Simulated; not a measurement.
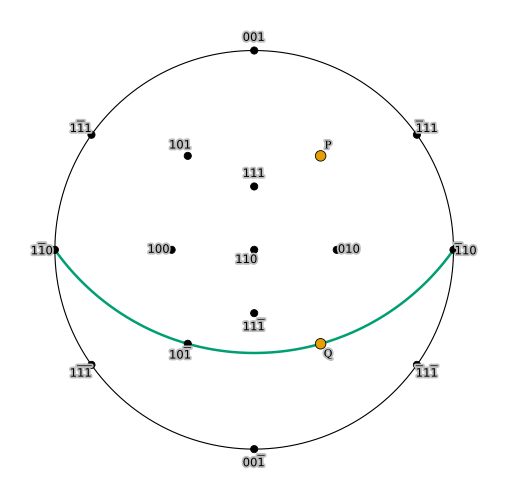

For Be₅Pd, the geometry relaxed with the program, DFT PBE, scalar-relativistic, plane waves, PAW: stereographic projection of plane normals (upper hemisphere) centred on (1 1 0). Symmetry computed with spglib at a tolerance of 0.002 Å; standard conventional cell.

a = 5.989 Å, b = 5.989 Å, c = 5.989 Å, α = 90.00°, β = 90.00°, γ = 90.00°.

Index the poles marked P, Q.

Answer. P is (0 1 1), 60.0° from the centre; Q is (0 1 −1), 60.0° from the centre.

Which zone does the coloured great circle trace?

Answer. The zone [1 1 1]: its poles satisfy h + k + l = 0.

What is the angle between the normals of (0 1 1) and (0 1 0), and what are their d_hkl = 1/|g|?

Answer. 45.0°; d = 4.235 Å and 5.989 Å.

The PBE cell relaxation behind this (6 atoms in its input) needed 41 s of wall time on one thread of Arm Neoverse V1, with a peak memory of 0.38 GiB. The host was shared, and the program was a development build.
